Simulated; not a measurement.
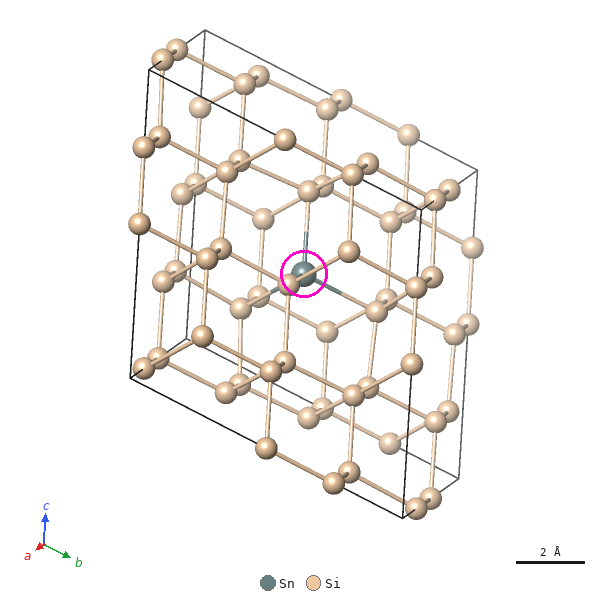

The crystal in a ball-and-stick representation, seen slightly off an axis. The box is the supercell; atoms on or close to its faces, edges and corners are drawn wherever they repeat. The host is Si, in a cell of 32 sites, and the cell is neutral. A ring marks the defect's site.

> How does this supercell depart from the perfect host?

Tin on a silicon site (a substitutional impurity). It is bonded to four Si in a tetrahedral arrangement at about 2.5 Å.

The atoms were relaxed in the host's cell with DFT PBEsol, scalar-relativistic, plane waves, PAW.

Run time: the PBEsol relaxation behind this (32 atoms in its input) took 13 s of wall time on 8 threads of Arm Neoverse V1, with a peak memory of 1 GiB. The machine was shared with other jobs. The program was a development build.
